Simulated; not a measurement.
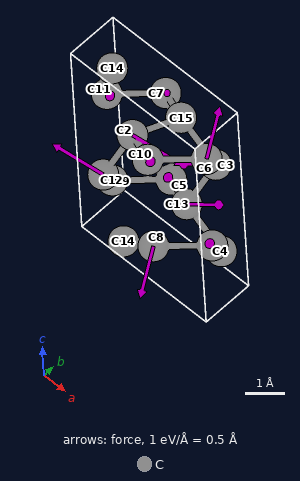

Starting geometry of a defect cell of composition C (started half-way along a vacancy jump, in the symmetry of that start) with the computed forces as purple arrows. The picture is a ball-and-stick view of the cell of the calculation, seen slightly off an axis.

Level of theory: DFT PBE, scalar-relativistic, plane waves, PAW. Set-up: plane-wave cutoff 420 eV; k-point mesh 6 × 6 × 6; occupations gaussian; smearing width 0.05 eV; no spin polarisation; atoms relaxed in a fixed cell; force threshold 0.02 eV/Å; at most 60 steps.

**What follows when this structure is relaxed?**

It isn't relaxed: the largest force vector, on C atoms, is 3.17 eV/Å. The atoms end up moving mostly along the starting forces (cosine between the two patterns 0.87). The energy falls by 0.973 eV per cell of the calculation in 6 accepted moves (7 points after the start). Largest force component: 2.4 eV/Å at the start, 0.0045 eV/Å at the end. The line search rejected the trial step at point 3 of the run, counted from 0. The largest moves, 0.11 Å, are those of C atoms. The lattice vectors keep their values. Some distances before and after: C–C 1.542 → 1.504 Å, C–C 1.566 → 1.544 Å, C–C 1.542 → 1.528 Å, C–C 1.542 → 1.552 Å. Bond angles that change, for instance: C–C–C 109.1° → 102.5°, C–C–C 109.9° → 115.9°, C–C–C 109.1° → 114.1°. Cost: 39 s on 4 threads of AMD EPYC 7R43 64-Core Processor (Zen 3), on a shared host, peak memory 0.6 GiB.

Limits of the set-up: the periodic images lie only 4.9 Å apart, so the values are limited by the cell's size.
